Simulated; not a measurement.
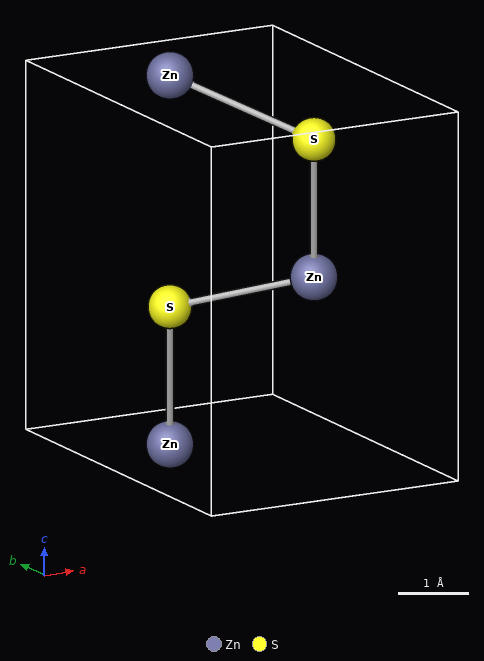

Lattice vibrations of solid ZnS relaxed at 8 GPa, space group P6₃mc (No. 186), at the zone centre. Style: ball-and-stick. Shown: the cell of the calculation, from a free direction.

The calculation used DFT PBE, scalar-relativistic, plane waves, PAW.

The input:
```yaml
crystal:
  lattice:
    - [3.7220689806, 0.0, 0.0]
    - [-1.8610344903, 3.2234062918, 0.0]
    - [0.0, 0.0, 6.1254196415]
  atoms:
    - { symbol: Zn, position: [0.3333333333, 0.6666666667, 0.0058735951] }
    - { symbol: Zn, position: [0.6666666667, 0.3333333333, 0.5058735951] }
    - { symbol: S, position: [0.3333333333, 0.6666666667, 0.3791264049] }
    - { symbol: S, position: [0.6666666667, 0.3333333333, 0.8791264049] }
basis:
  ecutwfc: 420
kpoints:
  mp_grid: { grid: [12, 12, 6] }
hamiltonian:
  xc: pbe
scf:
  occupations: { method: fixed }
output:
  eigenvalues: true
phonons:
  method: dfpt
  dielectric: true
  rigid_motions: translations
  eigenvectors: true
```

Run as
```bash
dft run input.yaml --threads 1 --pin off --max-ram 3072MiB --backend cpu --events-out ev --progress --plain --runs-dir out
```

Frequencies are those without the non-analytic (LO–TO) term.

Question: Give the spectrum at this point.

Answer: The calculation's cell holds 4 atoms, so there are 9 optical modes, in 6 levels. The optical modes span 2E₂ + 2B₁ + A₁ + E₁. No level is unstable.

```
level  symmetry  frequency (cm⁻¹)                    activity
    1        E₂                60                Raman-active
    2        B₁               205                      silent
    3        A₁               306  infrared- and Raman-active
    4        E₁               308  infrared- and Raman-active
    5        E₂               317                Raman-active
    6        B₁               367                      silent
```

The modes drawn as arrows (one member of each degenerate set):

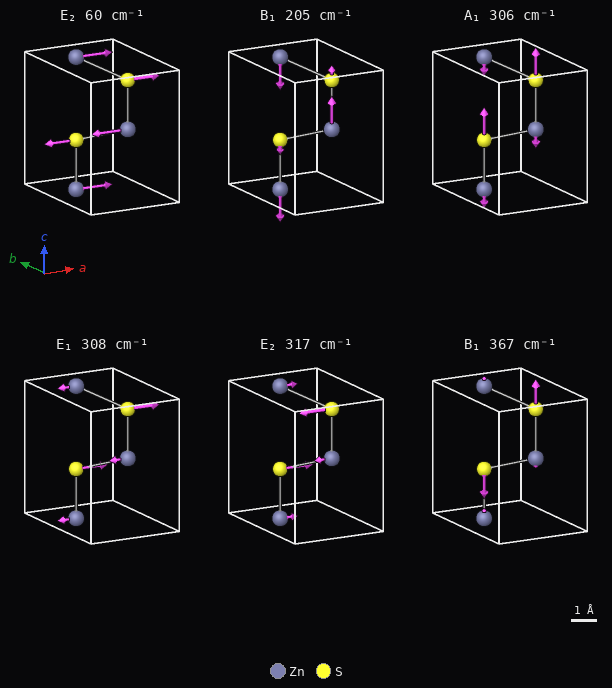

The PBE phonon run behind this took 6.6 min on one thread of Intel Xeon Platinum 8488C (Sapphire Rapids), with a peak memory of 1.9 GiB. The host was shared, so the time is rough. The program was a development build.
